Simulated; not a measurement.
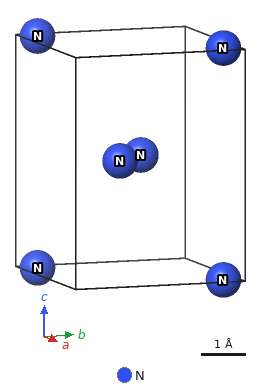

Starting structure of solid N (built on the database structure type). Style: ball-and-stick. Shown: the cell of the calculation, slightly off an axis.

Level of theory: DFT, r2SCAN+rVV10, plane waves, PAW.

Input file:
```yaml
crystal:
  lattice:
    - [4.0943187972, 0.0, 0.0]
    - [0.0, 4.0943187972, 0.0]
    - [0.0, 0.0, 5.3249595877]
  atoms:
    - { symbol: "N", position: [0.9048714588, 0.9048714588, 0.0] }
    - { symbol: "N", position: [0.5951285412, 0.4048714588, 0.5] }
    - { symbol: "N", position: [0.0951285412, 0.0951285412, 0.0] }
    - { symbol: "N", position: [0.4048714588, 0.5951285412, 0.5] }
kpoints:
  mp_grid: { grid: [6, 6, 4] }
hamiltonian:
  xc: r2scan
  dispersion: rvv10
scf:
  occupations: { method: fermi_dirac, width: 0.02 }
relax:
  f_tol: 0.005
  cell: {}
```

Launched with:
```bash
dft run input.yaml --threads 2 --pin off --max-ram 2211MiB --backend cpu --events-out ev --progress --plain --runs-dir out
```

Q: Where does the relaxation end?

A: The largest moves relative to the cell, 0.014 Å, are those of N1, N2, N3 and N4. N2 goes along [1 −1 0]. The volume changes by −9.8 %, with a = b 4.094 → 3.961 Å (−3.3 %), c 5.325 → 5.133 Å (−3.6 %). Among the contacts that change: N1–N3 1.102 → 1.093 Å. The space group stays P4_2/mnm (No. 136). The energy falls by 17.2 meV per cell of the calculation in 7 accepted moves (12 points after the start). Largest force component: 0.84 eV/Å at the start, 0.00047 eV/Å at the end. Pressure: −1.80 GPa at the start and 0.00 GPa at the end. The line search rejected the trial steps at points 4, 9, 10 of the run, counted from 0. The SCF was repeated twice at an unchanged geometry on a basis and grid sized afresh for the cell, which shifted the energy by 3.5 meV per cell of the calculation at most.

After the run, drawn alike:

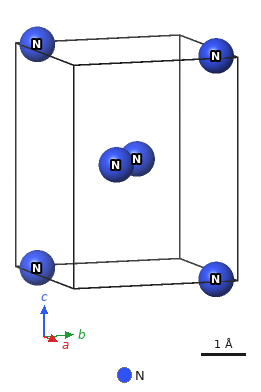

Timing: the r2SCAN+rVV10 relaxation behind this (4 atoms in its input) took 92 s on 2 threads of Arm Neoverse N1, with a peak memory of 0.62 GiB. The host was shared, and the program was a development build.
